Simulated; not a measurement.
System: GaN (space group F-43m).

Calculation: plane-wave DFT, no spin polarisation; energies at scaled volumes of the given cell, shape and fractions fixed, counted from the fit's minimum, third-order Birch-Murnaghan fit. All runs: no spin polarisation.

occupations Fermi–Dirac; smearing width 0.05 eV.

Settings that differ: PBE: density cutoff 14400 eV, wave cutoff 3600 eV, k mesh 10×10×10, potentials JTH PAW; BHLYP: density cutoff 1680 eV, wave cutoff 420 eV, k mesh 5×5×5, potentials built-in PAW; BPBE: density cutoff 1680 eV, wave cutoff 420 eV, k mesh 10×10×10, potentials built-in PAW; PBE + D4: density cutoff 1680 eV, wave cutoff 420 eV, k mesh 10×10×10, potentials built-in PAW; BLYP + D3(BJ): density cutoff 1680 eV, wave cutoff 420 eV, k mesh 10×10×10, potentials built-in PAW.

Predict the pressure against volume, with one curve for each functional. The cases: PBE; BHLYP; BPBE; PBE + D4; BLYP + D3(BJ).

The fitted equilibrium volumes, smallest first, are BHLYP 11.324, PBE + D4 11.404, BLYP + D3(BJ) 11.597, BPBE 11.737, PBE 11.798 Å³/atom. The fitted bulk moduli, smallest first, are PBE 172.0, BPBE 172.9, BLYP + D3(BJ) 175.0, PBE + D4 185.6, BHLYP 212.4 GPa. For PBE, the pressure falls from 19.46 GPa at volume 10.76 Å³/atom to −4.49 GPa at 12.13 Å³/atom, and changes sign near 11.80 Å³/atom. For BHLYP, the pressure falls from 12.07 GPa at volume 10.76 Å³/atom to −12.57 GPa at 12.13 Å³/atom, and changes sign near 11.33 Å³/atom.

PBE:
| volume (Å³/atom) | pressure (GPa) |
| --- | --- |
| 10.76 | 19.46 |
| 10.99 | 14.35 |
| 11.21 | 9.75 |
| 11.44 | 5.61 |
| 11.67 | 1.88 |
| 11.90 | −1.47 |
| 12.13 | −4.49 |

BHLYP:
| volume (Å³/atom) | pressure (GPa) |
| --- | --- |
| 10.76 | 12.07 |
| 10.99 | 6.81 |
| 11.21 | 2.09 |
| 11.44 | −2.16 |
| 11.67 | −6.00 |
| 11.90 | −9.45 |
| 12.13 | −12.57 |

BPBE:
| volume (Å³/atom) | pressure (GPa) |
| --- | --- |
| 10.76 | 18.26 |
| 10.99 | 13.22 |
| 11.21 | 8.69 |
| 11.44 | 4.62 |
| 11.67 | 0.96 |
| 11.90 | −2.34 |
| 12.13 | −5.30 |

PBE + D4:
| volume (Å³/atom) | pressure (GPa) |
| --- | --- |
| 10.76 | 12.31 |
| 10.99 | 7.52 |
| 11.21 | 3.22 |
| 11.44 | −0.64 |
| 11.67 | −4.10 |
| 11.90 | −7.21 |
| 12.13 | −10.00 |

BLYP + D3(BJ):
| volume (Å³/atom) | pressure (GPa) |
| --- | --- |
| 10.76 | 15.54 |
| 10.99 | 10.67 |
| 11.21 | 6.31 |
| 11.44 | 2.39 |
| 11.67 | −1.12 |
| 11.90 | −4.28 |
| 12.13 | −7.11 |

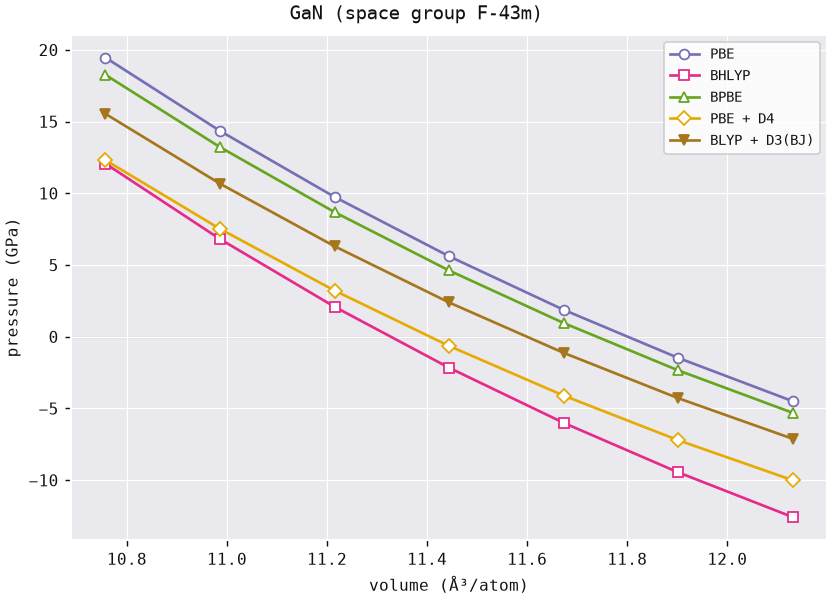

Note: coarse k mesh (BHLYP); the functional was run on potentials made for another functional (BHLYP, BPBE, BLYP + D3(BJ)).

Run times: 39 timed runs behind this (inputs of 2 atoms) needed 0.75 to 92 s of wall time each (median 1.1 s), on 2 threads of Arm Neoverse V1 or Intel Xeon Platinum 8375C (Ice Lake). Among them: BPBE single point (7 runs), 0.75 to 0.97 s each; PBE+D4 single point (7 runs), 0.81 to 0.98 s each; BPBE equation of state, 5.9 s; BLYP+D3(BJ) equation of state, 6.3 s; PBE single point (7 runs), 10 to 22 s each; PBE equation of state, 92 s. This isn't a like-for-like benchmark. The hosts were shared with other jobs. The program was a development build.
